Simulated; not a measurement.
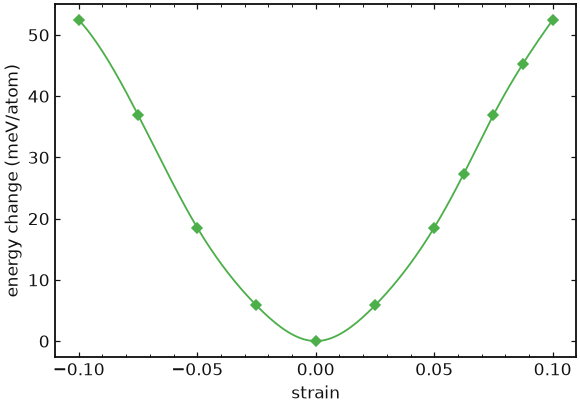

The picture above shows the energy change against strain.

How it was computed, with an electronic-structure code: homogeneous strain of a crystal along one Voigt pattern with engineering shear, fractional coordinates fixed, by plane-wave density functional theory with PAW datasets, free energies less that of the undisturbed cell, pressure positive in compression; scalar-relativistic. Level: r2SCAN, no spin polarisation.

### For which of these solids was it computed?
A. SiC, F-43m (No. 216), 10.3 Å³/atom, strain pattern [0, 1, 0, 0, 0, 0]
B. W, Fm-3m (No. 225), 16.7 Å³/atom, strain pattern [0, 0, 1, 0, 0, 0]
C. Sb, Im-3m (No. 229), 26.2 Å³/atom, strain pattern [1, -1, 0, 0, 0, 0]

C, Sb: energy change from 0.00 meV/atom to 52.43 meV/atom. The others give: W, energy change from −38.67 meV/atom to 37.90 meV/atom; SiC, energy change from 0.00 meV/atom to 54.44 meV/atom.

For Sb, limits of the calculation: reference crystal is not relaxed.

For SiC, limits of the calculation: reference crystal is not relaxed.

For W, limits of the calculation: reference crystal is not relaxed.

Cost: 23 of the runs behind this (r2SCAN single point) needed 1.6 to 16 s of wall time each (median 6.7 s), on one thread of AMD EPYC (Zen 3) or Intel Xeon 6975P-C (Granite Rapids), where recorded. Some hosts were shared, so the times are rough. The program was a development build.
